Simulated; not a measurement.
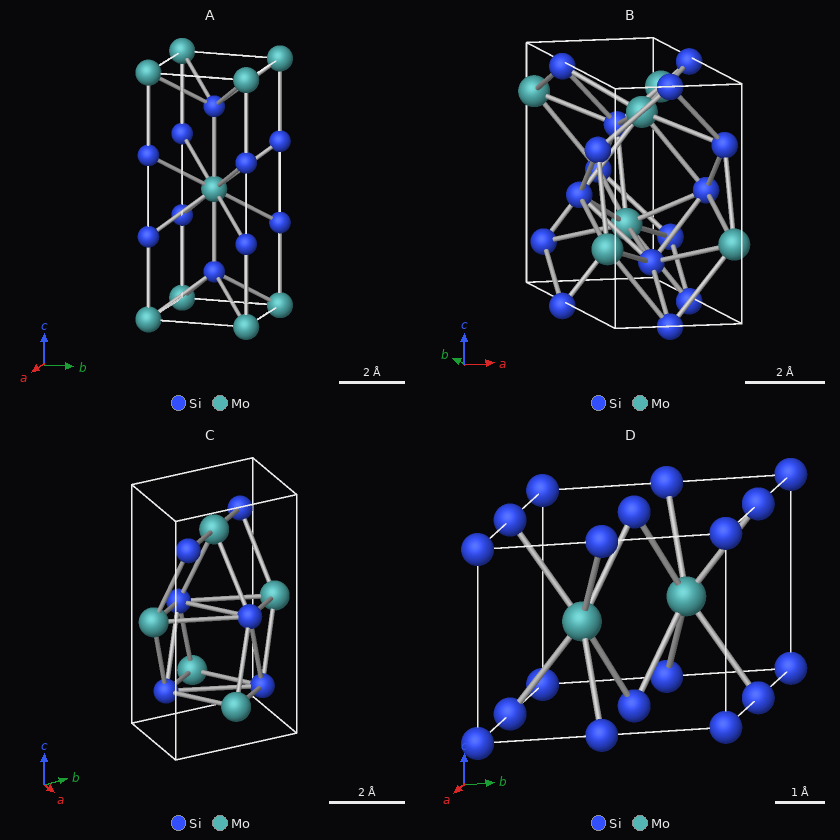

Four structures of Si₂Mo, each relaxed to rest (conventional cells in solid outline, small ones repeated, each panel with its own scale). Method: DFT PBE, scalar-relativistic, plane waves, PAW, without spin polarisation.

Give the type and space group of each panel.

Answer. A: 6 atoms a cell on a body-centred tetragonal lattice, I4/mmm; B: 12 atoms a cell on a base-centred orthorhombic lattice, Cmc2_1; C: 9 atoms a cell on a primitive hexagonal lattice, P6_222; D: 6 atoms a cell on a primitive hexagonal lattice, P6/mmm.

Rank them by energy, lowest first.

Answer. A, then C (+27 meV/atom), B (+290 meV/atom) and D (+789 meV/atom), energies at zero smearing.

Collect the results in a table.

Answer.
| panel | structure | E − E(lowest) (meV/atom) | volume (Å³/atom) | gap (eV) |
| --- | --- | --- | --- | --- |
| A | I4/mmm | 0 | 13.6 | metal |
| C | P6_222 | 27 | 13.5 | 0.06 |
| B | Cmc2_1 | 290 | 14.9 | metal |
| D | P6/mmm | 789 | 16.2 | metal |

Some of these may be structure types tried for this composition rather than known phases, and the most stable form need not be among them. Gaps are taken on the k-mesh, the band path or extra points of each run.

Wall time of the runs: PBE single point (2 runs, 3 to 9 atoms), 76 s to 2.5 min each on 1 to 2 threads; PBE cell relaxation (2 runs, 6 atoms), 1.7 to 3 min each on one thread. They ran on Arm Neoverse V2. The times give a sense of scale, and aren't a controlled comparison. The hosts were shared with other jobs. The program was a development build.
